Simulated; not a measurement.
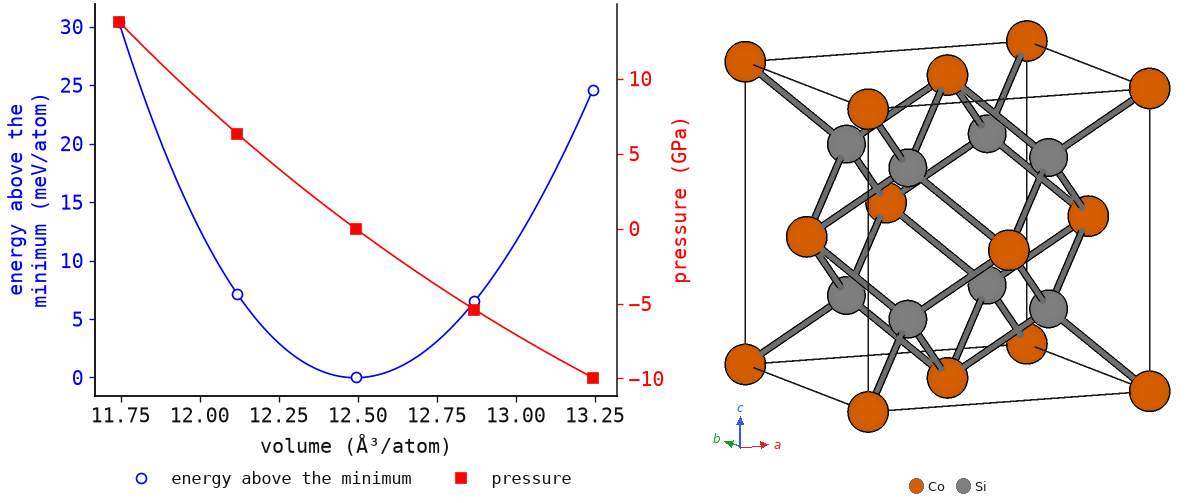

Plotted: energy above the minimum and pressure against volume for CoSi₂, space group Fm-3m (No. 225). The conventional cell is drawn beside the plot.

Cell as given: a = 3.756 Å, b = 3.756 Å, c = 3.756 Å, α = 60.00°, β = 60.00°, γ = 60.00°; 3 atoms.

Calculation: third-order Birch-Murnaghan fit to density functional energies at scaled volumes of the given relaxed cell, shape and atoms relaxed at each volume (as far as symmetry leaves them free); energies count from the fitted minimum; plane waves with PAW datasets, Γ-centred k mesh. Level: PBEsol, no spin polarisation.

wave cutoff 420 eV; k mesh 14×14×14; occupations Gaussian; smearing width 0.1 eV.

Q: How stiff is the solid, and where is its volume at rest?

A: A third-order Birch–Murnaghan fit gives V0 = 12.49 Å³/atom, B0 = 194 GPa and B′ = 4.5.

Q: How does the pressure vary with volume?

A: It falls from 13.78 GPa at volume 11.745 Å³/atom to −9.95 GPa at 13.244 Å³/atom, and changes sign near 12.49 Å³/atom.

Keep in mind: no spin polarisation, a magnetic state may lie lower.

The computed values:

| volume (Å³/atom) | energy above the minimum (meV/atom) | pressure (GPa) |
| --- | --- | --- |
| 11.745 | 30.4 | 13.78 |
| 12.119 | 7.1 | 6.32 |
| 12.494 | 0.0 | −0.02 |
| 12.869 | 6.5 | −5.40 |
| 13.244 | 24.6 | −9.95 |

Wall-clock times with 3 atoms in the input, where recorded: PBEsol single point (4 runs), 5.1 to 6.7 s each on one thread of AMD EPYC 7R43 (Zen 3); PBEsol cell relaxation, 9.6 s on 2 threads of Arm Neoverse V2. This isn't a like-for-like benchmark. The hosts were shared with other jobs. The program was a development build.
